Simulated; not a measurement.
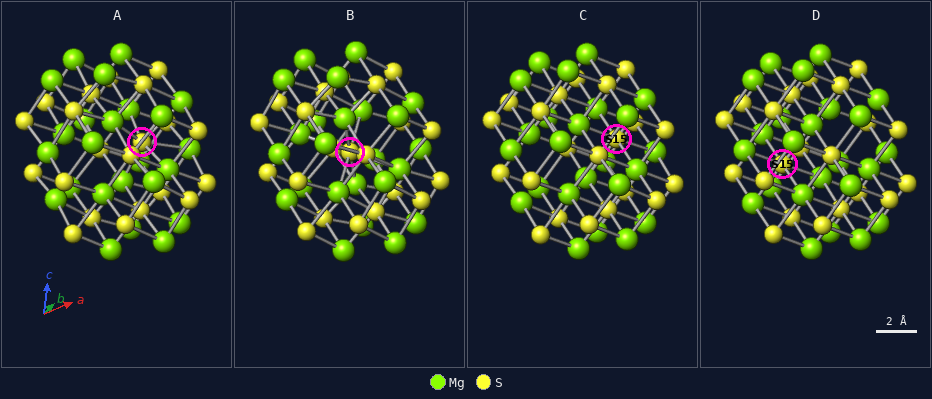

4 geometries from a converged minimum-energy path of a defect cell of composition Mg8S7 with an S vacancy (15 atoms in the cell), shuffled. Style: ball-and-stick. Shown: the atoms within 6.1 Å of the middle of the path, slightly off an axis. The moving atom is ringed, with any periodic copies. Bonds to atoms that aren't drawn are left out.

All numbers below come from an electronic-structure code, DFT, PAW plane waves, PBE. Run with plane-wave cutoff 420 eV; k-point mesh 2 × 2 × 2; Fermi-Dirac smearing 0.1 eV; 5 movable images; climbing image; force threshold 0.1 eV/Å; iteration limit 40.

Which frame is the top of the path?

B. In order along the path, whose images run from 0 to 6: C (image 0, 0.00 eV), A (image 1, +0.18 eV), B (image 3, +2.09 eV), D (image 6, 0.00 eV). It is a vacancy jump: a nearby atom moves into the empty site and leaves its own site empty. An S atom travels furthest, 3.71 Å from end to end, along −a, on a straight line. At the highest image its nearest neighbour (Mg) is 2.27 Å away, against 2.61 Å at the start, and the surrounding atoms stand up to 0.47 Å off the mean of their end positions.

Limits of the set-up: the k-point mesh may be coarse for a cell with partly filled bands; the periodic images lie only 7.4 Å apart, so the values are limited by the cell's size.

The run took 84 s on 4 threads of Intel(R) Xeon(R) Platinum 8259CL CPU @ 2.50GHz (Skylake/Cascade Lake) (shared host), peak memory 1.3 GiB.
